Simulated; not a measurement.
**Geometry relaxation of TiB (part 2 of 3)**

The same run, continued: TiB (F-43m, 2 atoms in the cell); DFT, PBEsol, PAW with the program's default frozen-core files, scalar-relativistic, no spin polarisation; cutoff 420 eV, 17×17×17 k-mesh, Fermi–Dirac smearing of 0.05 eV. The structure derives from an entry of the Crystallography Open Database. It belongs to a series of runs on one base structure; here: cell and atoms relaxed, PAW files.

Geometry of the input (Å; fractional positions):
```
0.0000  2.1010  2.1010
2.1010  0.0000  2.1010
2.1010  2.1010  0.0000
Ti 0.2500  0.2500  0.2500
B  0.0000  0.0000  0.0000
```

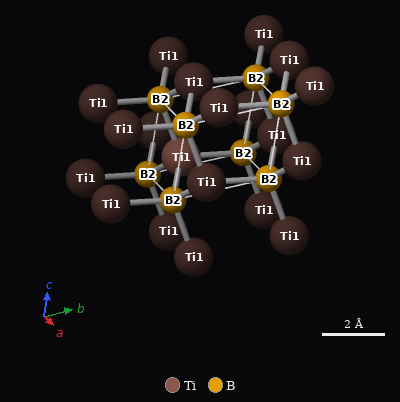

Figure 1. The geometry at step 4 of the log (ball-and-stick view of the cell of the calculation, seen slightly off an axis; neighbours outside the cell are drawn fainter; atoms are numbered from 1 in the order of the input).

Log, continued
```
SCF iter   1: F=—  HF=-2625.026922 eV  |F-HF|=—  |Δ(HF+E_count)|=         —  Δρ=4.12e-3  dr2=7.45e-3  ethr=4.59e-5  ⟨swp⟩=1.0  Hψ=13546  notcnv=0
preconditioner: auto → none  [metal: Δε(μ)=0.008 eV  Ē_g=5.611 eV  σ=0.050 eV  W_gap=0.04  n_scr=8 (ndim 8)  ℏωp=18.2 eV  f_vac=0.000  D(μ)=1.48/eV (n_scr^D=14)]
SCF iter   2: F=—  HF=-2625.025317 eV  |F-HF|=—  |Δ(HF+E_count)|=   1.60e-3  Δρ=1.30e-3  dr2=6.77e-4  ethr=4.59e-5  ⟨swp⟩=2.2  Hψ=2344  notcnv=0
SCF iter   3: F=—  HF=-2625.025187 eV  |F-HF|=—  |Δ(HF+E_count)|=   1.30e-4  Δρ=1.68e-4  dr2=4.14e-6  ethr=4.51e-6  ⟨swp⟩=2.0  Hψ=2494  notcnv=0
SCF iter   4: F=—  HF=-2625.025187 eV  |F-HF|=—  |Δ(HF+E_count)|=   1.73e-7  Δρ=1.60e-5  dr2=4.24e-8  ethr=2.76e-8  ⟨swp⟩=2.1  Hψ=2537  notcnv=0
iter 5 did not close the SCF: its close was put off for the readings that it lacked (scf_convergence_deferred on its scf_iter line)
SCF iter   5: F=-2625.025187 eV  HF=-2625.025187 eV  |F-HF|=3.48e-10  |Δ(HF+E_count)|=   8.83e-9  Δρ=2.67e-6  dr2=1.31e-9  ethr=2.83e-10  ⟨swp⟩=2.2  Hψ=3054  notcnv=0
SCF iter   6: F=-2625.025187 eV  HF=-2625.025187 eV  |F-HF|=4.55e-12  |Δ(HF+E_count)|=  9.64e-11  Δρ=2.47e-7  dr2=7.65e-12  ethr=8.71e-12  ⟨swp⟩=4.6  Hψ=8751  notcnv=0
SCF 8 converged in 6 iterations: F = -2625.025187 eV  dr2 = 7.65e-12
relax step   8: F+E_penalty+E_count = -2625.02518706 eV  Δ(F+E_penalty+E_count) = -1.531e-2 eV  max|allowed force component| = 3.909e-16 eV/Å  Δτ_max = 0.0000 Å  P = +1.127 GPa  Ω = 29.242 Å³  energy of the carried Pulay correction = -4.532e-4 eV  (6 SCF iters, dr2 threshold 2.00e-7 eV, accepted)
Crystal: 2 atoms, lattice volume = 29.535 Å³
Basis set: ecut = 420 eV, 561 PW (Γ), exchange–correlation on 48×48×48 points (8 copies of the dense FFT grid, shifted against one another)
iter 1 solved again at ethr=5.36e-6 eV; its pass at ethr=3.10e-3 eV (dr2=8.04e-4 eV) is discarded
SCF iter   1: F=—  HF=-2625.026241 eV  |F-HF|=—  |Δ(HF+E_count)|=         —  Δρ=1.33e-3  dr2=7.92e-4  ethr=5.36e-6  ⟨swp⟩=1.0  Hψ=12337  notcnv=0
preconditioner: auto → none  [metal: Δε(μ)=0.004 eV  Ē_g=5.580 eV  σ=0.050 eV  W_gap=0.02  n_scr=8 (ndim 8)  ℏωp=18.1 eV  f_vac=0.000  D(μ)=1.52/eV (n_scr^D=14)]
SCF iter   2: F=—  HF=-2625.026071 eV  |F-HF|=—  |Δ(HF+E_count)|=   1.70e-4  Δρ=4.29e-4  dr2=7.46e-5  ethr=5.28e-6  ⟨swp⟩=2.1  Hψ=2279  notcnv=0
SCF iter   3: F=—  HF=-2625.026056 eV  |F-HF|=—  |Δ(HF+E_count)|=   1.55e-5  Δρ=5.37e-5  dr2=4.12e-7  ethr=4.97e-7  ⟨swp⟩=2.0  Hψ=2473  notcnv=0
iter 4 did not close the SCF: its close was put off for the readings that it lacked (scf_convergence_deferred on its scf_iter line)
SCF iter   4: F=-2625.026056 eV  HF=-2625.026056 eV  |F-HF|=6.89e-9  |Δ(HF+E_count)|=   2.12e-7  Δρ=8.53e-6  dr2=1.39e-8  ethr=2.75e-9  ⟨swp⟩=2.2  Hψ=2582  notcnv=0
iter 5 did not close the SCF: its close was put off for the readings that it lacked (scf_convergence_deferred on its scf_iter line)
SCF iter   5: F=-2625.026056 eV  HF=-2625.026056 eV  |F-HF|=1.14e-11  |Δ(HF+E_count)|=   2.27e-9  Δρ=9.10e-7  dr2=1.05e-10  ethr=9.24e-11  ⟨swp⟩=3.0  Hψ=3260  notcnv=0
SCF iter   6: F=-2625.026056 eV  HF=-2625.026056 eV  |F-HF|=4.55e-13  |Δ(HF+E_count)|=  2.73e-11  Δρ=6.84e-8  dr2=7.88e-13  ethr=1.00e-12  ⟨swp⟩=3.5  Hψ=7859  notcnv=0
SCF 9 converged in 6 iterations: F = -2625.026056 eV  dr2 = 7.88e-13
relax step   9: F+E_penalty+E_count = -2625.02605610 eV  Δ(F+E_penalty+E_count) = -8.690e-4 eV  max|allowed force component| = 3.608e-16 eV/Å  Δτ_max = 0.0000 Å  P = +0.033 GPa  Ω = 29.535 Å³  energy of the carried Pulay correction = -6.404e-4 eV  (6 SCF iters, dr2 threshold 2.00e-7 eV, accepted)
iter 1 solved again at ethr=2.25e-8 eV; its pass at ethr=3.10e-3 eV (dr2=3.37e-6 eV) is discarded
SCF iter   1: F=—  HF=-2625.026642 eV  |F-HF|=—  |Δ(HF+E_count)|=         —  Δρ=2.02e-4  dr2=3.43e-7  ethr=2.25e-8  ⟨swp⟩=3.0  Hψ=15348  notcnv=0
preconditioner: auto → none  [metal: Δε(μ)=0.002 eV  Ē_g=5.588 eV  σ=0.050 eV  W_gap=0.01  n_scr=8 (ndim 8)  ℏωp=18.1 eV  f_vac=0.000  D(μ)=1.52/eV (n_scr^D=14)]
SCF iter   2: F=—  HF=-2625.026648 eV  |F-HF|=—  |Δ(HF+E_count)|=   6.37e-6  Δρ=1.01e-4  dr2=7.95e-8  ethr=2.28e-9  ⟨swp⟩=1.0  Hψ=1980  notcnv=0
SCF iter   3: F=—  HF=-2625.026650 eV  |F-HF|=—  |Δ(HF+E_count)|=   2.41e-6  Δρ=3.80e-6  dr2=3.99e-10  ethr=5.30e-10  ⟨swp⟩=1.0  Hψ=1980  notcnv=0
iter 4 did not close the SCF: its close was put off for the readings that it lacked (scf_convergence_deferred on its scf_iter line)
SCF iter   4: F=-2625.026650 eV  HF=-2625.026650 eV  |F-HF|=1.36e-12  |Δ(HF+E_count)|=   3.12e-9  Δρ=1.63e-7  dr2=2.36e-12  ethr=2.66e-12  ⟨swp⟩=2.0  Hψ=2564  notcnv=0
iter 5 did not close the SCF: its close was put off for the readings that it lacked (scf_convergence_deferred on its scf_iter line)
SCF iter   5: F=-2625.026650 eV  HF=-2625.026650 eV  |F-HF|=0.00e0  |Δ(HF+E_count)|=  2.27e-12  Δρ=4.28e-8  dr2=1.81e-13  ethr=1.00e-12  ⟨swp⟩=1.0  Hψ=1980  notcnv=0
iter 6 did not close the SCF: its close was put off for the readings that it lacked (scf_convergence_deferred on its scf_iter line)
SCF iter   6: F=-2625.026650 eV  HF=-2625.026650 eV  |F-HF|=0.00e0  |Δ(HF+E_count)|=    0.00e0  Δρ=2.41e-9  dr2=1.63e-15  ethr=1.00e-12  ⟨swp⟩=1.0  Hψ=1980  notcnv=0
iter 7 did not close the SCF: its close was put off for the readings that it lacked (scf_convergence_deferred on its scf_iter line)
SCF iter   7: F=-2625.026650 eV  HF=-2625.026650 eV  |F-HF|=0.00e0  |Δ(HF+E_count)|=  9.09e-13  Δρ=7.30e-10  dr2=1.59e-16  ethr=1.00e-12  ⟨swp⟩=1.0  Hψ=1980  notcnv=0
SCF iter   8: F=-2625.026650 eV  HF=-2625.026650 eV  |F-HF|=4.55e-13  |Δ(HF+E_count)|=  4.55e-13  Δρ=1.13e-10  dr2=2.56e-18  ethr=1.00e-12  ⟨swp⟩=1.8  Hψ=4911  notcnv=0
SCF 10 converged in 8 iterations: F = -2625.026650 eV  dr2 = 2.56e-18
relax step  10: F+E_penalty+E_count = -2625.02665033 eV  Δ(F+E_penalty+E_count) = -5.942e-4 eV  max|allowed force component| = 3.331e-16 eV/Å  Δτ_max = 0.0000 Å  P = +0.020 GPa  Ω = 29.535 Å³  stress off target by 1.99e-2 GPa  SCF on the basis re-selected at this cell (its energy is not comparable with the rows above)  (8 SCF iters)
```

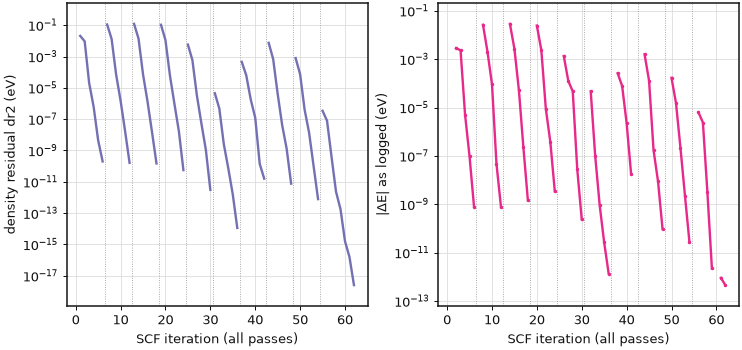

Figure 2. Convergence of the self-consistent field: density residual dr2 and size of the energy change against the SCF iteration. The dotted lines part the SCF passes of the relaxation: geometry steps, rejected trials and re-solves on a re-selected basis. The 10 passes take 6 to 8 iterations each, 62 in all.

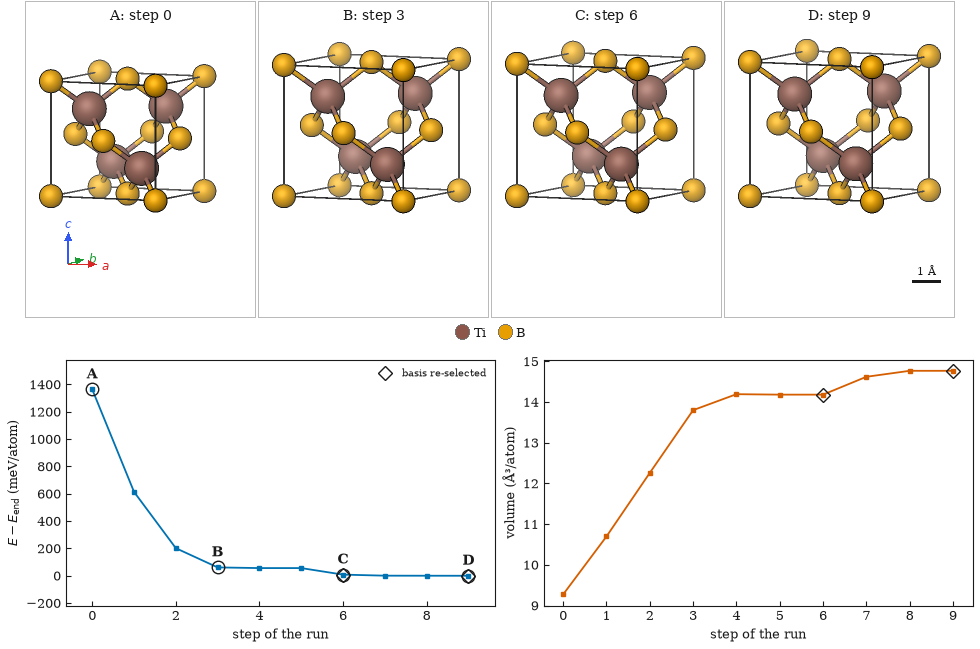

Figure 3. Frames of the relaxation (ball-and-stick view of the cell 4 times as large as that of the calculation, set on its symmetry axes, seen at an oblique angle) above the curves, on which the letters mark them (the first geometry is step 0 here and step 1 in the log).

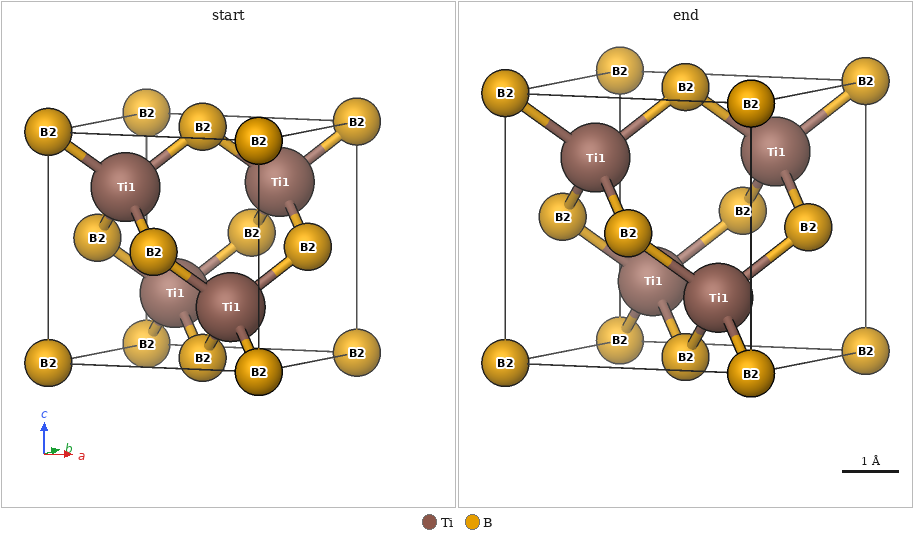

Figure 4. Before (left) and after (right) the relaxation, at one scale (ball-and-stick view of the cell 4 times as large as that of the calculation, set on its symmetry axes, seen at an oblique angle). The atoms keep their places relative to the cell (all moves are under 0.005 Å). The volume changes by +59.2 %, with a = b = c 4.202 → 4.907 Å (+16.8 %). Among the contacts that change: Ti1–B2 1.820 → 2.125 Å. The space group stays F-43m (No. 216). After 7 geometry steps the energy has fallen by 1363 meV per atom. All forces vanish by symmetry, so only the cell relaxes. The pressure goes from 112.34 to 0.02 GPa. The energy change given includes the shifts at the re-selections in mid-walk, which come without any move. A last SCF at the same geometry on a re-selected plane-wave basis shifts the energy by −0.3 meV per atom. (Atoms are counted from 1 in the order of the input.)

```
basis re-selected at this cell: Δ(F+E_penalty+E_count) = -5.942e-4 eV, ΔP = -0.013 GPa vs the last step (what re-selecting the basis moved, of the pressure what is left beyond the Pulay correction that the steps carried, after the strain that the cell walked since its last selection, with what the two solves' SCF thresholds leave and, on support functions, any second-order correction that the steps lacked; it is no measure of the basis error at this ecutwfc). This SCF's stress stands 1.99e-2 GPa from its target on what of the cell is left free (relax.cell.stress_tol is 5.00e-2 GPa) and its largest allowed force component is 3.33e-16 eV/Å (relax.f_tol is 5.00e-3 eV/Å): within both
SCF converged after 8 iterations
Free energy (F): -2625.026650 eV
Harris-Foulkes:  -2625.026650 eV  (|F-HF|=4.55e-13)
Internal energy: -2625.013604 eV  (E = F + TS)
E sigma→0 (E₀):  -2625.020127 eV
Entropy (-TS):   -0.013047 eV (-6.523 meV/atom)
Fermi energy:    8.494729 eV
--- Per-component energies (eV) ---
  E_band       = -194.273982
  E_kinetic    = 317.836735
  E_local      = -1049.572994  (includes V_loc(G=0)·N_el)
  E_nonlocal   = 23.185257
  E_hartree    = 422.664697
  E_xc         = -127.098529
  E_vxc        = -157.510785  (∫ρ·V_xc dr)
  E_paw        = -1098.170426  (= ΣΔE_a)
  E_vpaw       = -173.541692  (= ΣTr[D̂ρ^β])
  E_aug_tail   = 0.000103  (compensation charges beyond the density's cutoff)
  E_ewald      = -1114.012542
  E_core_change = 0.154095  (= ΣΔE_core)
  E_smearing   = -0.013047  (= −TS)
  E_closure    = 0.000000  (closes the sum)
  Σ components = -2625.026650   (vs F -2625.026650, Δ=0.00e0)
--- Forces (eV/Å), atoms counted from 1 ---
  atom   1  Ti    -0.00000000     0.00000000     0.00000000
  atom   2  B      0.00000000    -0.00000000    -0.00000000
  max |Σ_I F_I| component: 5.55e-16 eV/Å
--- Stress (GPa, compression-positive) ---
        0.019923      -0.000000      -0.000000
       -0.000000       0.019923      -0.000000
       -0.000000      -0.000000       0.019923
  P = ⅓ Tr σ = 0.0199 GPa (0.199 kbar)
--- Band table (eV; the first three rows and the last of 165) ---
  k-point 0: bands = ["-47.3138", "-23.6450", "-23.6450", "-23.6450", "0.6884", "7.4811", "7.4811", "7.4811", "10.6942", "10.6942", "16.8183", "17.1883"]
  k-point 1: bands = ["-47.3133", "-23.6499", "-23.6457", "-23.6457", "0.7479", "7.4329", "7.5054", "7.5054", "10.6762", "10.6762", "16.8066", "17.1207"]
  k-point 2: bands = ["-47.3119", "-23.6641", "-23.6479", "-23.6479", "0.9232", "7.2983", "7.5729", "7.5729", "10.6337", "10.6337", "16.3508", "17.0156"]
  k-point 164: bands = ["-47.2944", "-23.7499", "-23.7341", "-23.7015", "3.8623", "6.4401", "8.0304", "9.0035", "9.4527", "10.8925", "11.8780", "12.8218"]
--- Relaxed structure (8 steps of the walk, 8 accepted, 2 SCFs on fresh bases) ---
  F+E_penalty+E_count = -2625.02665033 eV   max|allowed force component| = 3.331e-16 eV/Å   (the final SCF, on the basis selected at the relaxed cell)
  cell:  # Å, volume = 29.5355 Å³
    - [1.6599925628778014e-33, 2.4534163123040575, 2.4534163123040575]
    - [2.4534163123040575, -2.6639124396264112e-33, 2.4534163123040575]
    - [2.4534163123040575, 2.4534163123040575, 3.446552822763269e-33]
  atoms:
    - { symbol: Ti, position: [0.24999999999999997, 0.24999999999999997, 0.24999999999999997] }
    - { symbol: B, position: [-5.423648502756375e-34, -2.4826560047828474e-34, 1.02743763890244e-33] }
```

File rho_z.tsv
```
# z_ang	rho[e/angstrom^3]
# format = dft-planar-average/11
# lattice	0.000000000	2.453416312	2.453416312
# lattice	2.453416312	-0.000000000	2.453416312
# lattice	2.453416312	2.453416312	0.000000000
# sites	2
# site	22	1.226708156	1.226708156	1.226708156
# site	5	0.000000000	0.000000000	-0.000000000
0.000000	4.059411e-1
0.144569	5.305157e-1
0.289138	7.032544e-1
0.433707	8.941888e-1
0.578276	1.059230e0
0.722845	1.161461e0
0.867414	1.181181e0
1.011983	1.112169e0
1.156552	9.606608e-1
1.301120	7.523958e-1
1.445689	5.332504e-1
1.590258	3.509689e-1
1.734827	2.313710e-1
1.879396	1.709337e-1
2.023965	1.487456e-1
2.168534	1.457819e-1
2.313103	1.533902e-1
2.457672	1.681921e-1
2.602241	1.882124e-1
2.746810	2.119506e-1
2.891379	2.373537e-1
3.035948	2.633390e-1
3.180517	2.917785e-1
3.325086	3.324723e-1
```

Trajectory as extended XYZ (Å, eV, eV/Å), 10 frames, from step=1 to step=10
```
2
Lattice="0.0000 2.1010 2.1010 2.1010 0.0000 2.1010 2.1010 2.1010 0.0000" Properties=species:S:1:pos:R:3:forces:R:3 step=1 energy=-2622.29942 pressure_GPa=112.34
Ti    1.0505    1.0505    1.0505    0.0000   0.0000   0.0000
B     0.0000    0.0000    0.0000    0.0000   0.0000   0.0000
2
Lattice="0.0000 2.2034 2.2034 2.2034 0.0000 2.2034 2.2034 2.2034 0.0000" Properties=species:S:1:pos:R:3:forces:R:3 step=2 energy=-2623.79914 pressure_GPa=60.97
Ti    1.1017    1.1017    1.1017    0.0000   0.0000   0.0000
B     0.0000    0.0000    0.0000    0.0000   0.0000   0.0000
2
Lattice="0.0000 2.3058 2.3058 2.3058 0.0000 2.3058 2.3058 2.3058 0.0000" Properties=species:S:1:pos:R:3:forces:R:3 step=3 energy=-2624.62295 pressure_GPa=26.46
Ti    1.1529    1.1529    1.1529    0.0000   0.0000   0.0000
B     0.0000    0.0000    0.0000    0.0000   0.0000   0.0000
2
Lattice="0.0000 2.3987 2.3987 2.3987 0.0000 2.3987 2.3987 2.3987 0.0000" Properties=species:S:1:pos:R:3:forces:R:3 step=4 energy=-2624.90427 pressure_GPa=4.36
Ti    1.1993    1.1993    1.1993    0.0000   0.0000   0.0000
B     0.0000    0.0000    0.0000    0.0000   0.0000   0.0000
2
Lattice="0.0000 2.4212 2.4212 2.4212 0.0000 2.4212 2.4212 2.4212 0.0000" Properties=species:S:1:pos:R:3:forces:R:3 step=5 energy=-2624.91410 pressure_GPa=-0.13
Ti    1.2106    1.2106    1.2106    0.0000   0.0000   0.0000
B     0.0000    0.0000    0.0000    0.0000   0.0000   0.0000
2
Lattice="0.0000 2.4205 2.4205 2.4205 0.0000 2.4205 2.4205 2.4205 0.0000" Properties=species:S:1:pos:R:3:forces:R:3 step=6 energy=-2624.91412 pressure_GPa=-0.00
Ti    1.2103    1.2103    1.2103    0.0000   0.0000   0.0000
B     0.0000    0.0000    0.0000    0.0000   0.0000   0.0000
2
Lattice="0.0000 2.4205 2.4205 2.4205 0.0000 2.4205 2.4205 2.4205 0.0000" Properties=species:S:1:pos:R:3:forces:R:3 step=7 energy=-2625.00988 pressure_GPa=4.71
Ti    1.2103    1.2103    1.2103    0.0000   0.0000   0.0000
B     0.0000    0.0000    0.0000    0.0000   0.0000   0.0000
2
Lattice="0.0000 2.4453 2.4453 2.4453 0.0000 2.4453 2.4453 2.4453 0.0000" Properties=species:S:1:pos:R:3:forces:R:3 step=8 energy=-2625.02519 pressure_GPa=1.13
Ti    1.2226    1.2226    1.2226    0.0000   0.0000   0.0000
B     0.0000    0.0000    0.0000    0.0000   0.0000   0.0000
2
Lattice="0.0000 2.4534 2.4534 2.4534 0.0000 2.4534 2.4534 2.4534 0.0000" Properties=species:S:1:pos:R:3:forces:R:3 step=9 energy=-2625.02606 pressure_GPa=0.03
Ti    1.2267    1.2267    1.2267    0.0000   0.0000   0.0000
B     0.0000    0.0000    0.0000    0.0000   0.0000   0.0000
2
Lattice="0.0000 2.4534 2.4534 2.4534 0.0000 2.4534 2.4534 2.4534 0.0000" Properties=species:S:1:pos:R:3:forces:R:3 step=10 energy=-2625.02665 pressure_GPa=0.02
Ti    1.2267    1.2267    1.2267    0.0000   0.0000   0.0000
B     0.0000    0.0000    0.0000    0.0000   0.0000   0.0000
```

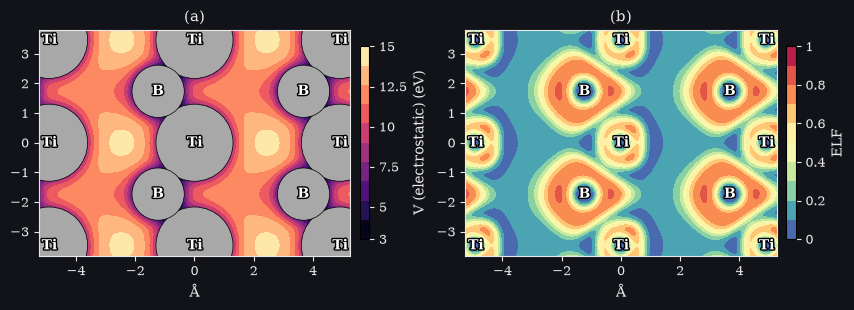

Figure 5. (a) electrostatic potential energy of an electron; (b) ELF on the (110) plane of the conventional cell. Grey discs, where drawn, cover atomic cores. The section cuts through Ti and B sites. Ti–B (2.12 Å): the ELF is about 0.35 at the midpoint. The strong features right at Ti lie inside the PAW spheres (semicore, d or f shells) and say nothing about bonding. Outside the cores the potential energy rises away from the atoms and is highest about 2.1 Å from the nearest atoms; outside the discs it spans about 11 eV, and its zero is arbitrary. In a PAW calculation such maps are meaningful between the atoms, not at the nuclei.

Cost: a run of the calculation behind this (2 atoms in its input) took 52 s of wall time on one thread of Arm Neoverse V1, with a peak memory of 0.38 GiB. The command was `dft run input.yaml --threads 1 --pin off --max-ram 2048MiB --backend cpu --events-out ev --progress --plain --runs-dir out`. The host was shared, so the time is rough. The program was a development build.
